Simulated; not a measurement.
```
CELL_PARAMETERS angstrom
3.18370 0.00000 0.00000
-1.59185 2.75717 0.00000
0.00000 0.00000 23.12457
ATOMIC_POSITIONS crystal
Mg 0.00000 0.00000 0.00000
Mg 0.66667 0.33333 0.33333
Mg 0.33333 0.66667 0.66667
Mg 0.00000 0.00000 0.22204
Mg 0.66667 0.33333 0.55538
Mg 0.33333 0.66667 0.88871
Mg 0.66667 0.33333 0.11129
Mg 0.33333 0.66667 0.44462
Mg 0.00000 0.00000 0.77796
```

Space group R-3m; a cell that goes back to a database of computed crystals (as listed there, or changed since), not necessarily the ambient phase.

Theory: DFT PBEsol, scalar-relativistic, plane waves, PAW.

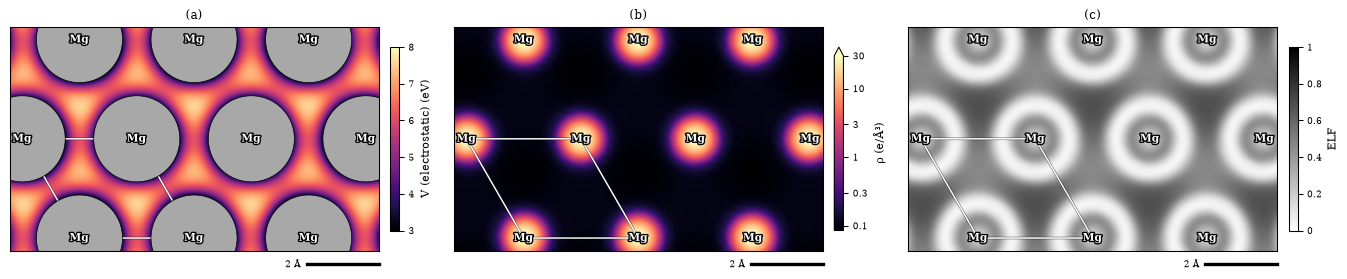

Mg. (a) electrostatic potential (local pseudopotential plus Hartree) felt by an electron; (b) valence pseudo-density; (c) ELF on the (001) plane of the conventional cell. Grey discs cover the atomic cores in the potential map.

Core electrons are frozen (PAW), and the valence fields are smoothed inside the atomic spheres.

> Read the bonding off the picture.

The section cuts through Mg sites. Between the atoms the lowest density in this plane is 0.09 e/Å³. Outside the cores the potential energy rises away from the atoms and is highest about 1.8 Å from the nearest atoms; its zero is arbitrary.

> Does the calculation give a band gap?

It is metallic or semimetallic at this level of theory: no gap opens.

Timing: the PBEsol cell relaxation behind this (3 atoms in its input) needed 67 s of wall time on one thread (processor not recorded). The command was `dft run input.yaml --threads 1 --pin off --max-ram 3072MiB --backend cpu --events-out ev --progress --plain --runs-dir out`. The program was a development build.
